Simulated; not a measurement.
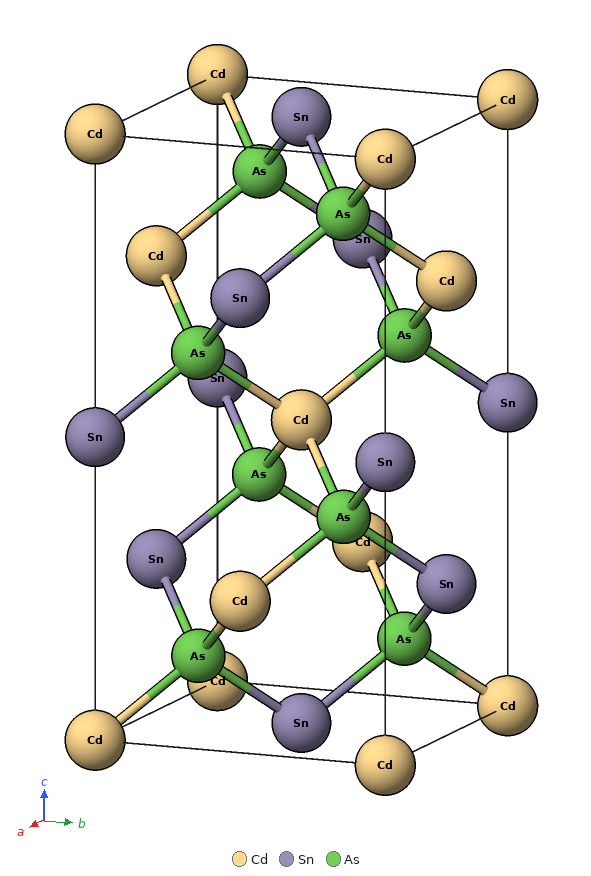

Ball-and-stick drawing of the structure, looking slightly off an axis. The lines enclose the conventional unit cell; boundary atoms appear with their images.

The composition is CdSnAs$_{2}$.

What is this structure type called?

Chalcopyrite.

Describe the coordination of Cd.

Four As in a tetrahedral arrangement.

What does the coordination shell of As look like?

Two Cd and two Sn in a tetrahedral arrangement.

Describe the connectivity.

The bonds build a three-dimensional framework.

Provenance: a structure listed in the Materials Project. Earlier steps of the study, as a rule a relaxation of our own, may have changed the cell and positions, so they can lie some per cent off the listed ones. An electronic-structure calculation with the program was run on it.

Time and hardware: a run of the calculation behind this (8 atoms in its input, 3 SCF iterations) took 56 s (wall time) on 2 threads of AMD EPYC 7R43 (Zen 3), with a peak memory of 1 GiB. The host was shared, so the time is rough. The program was a development build.
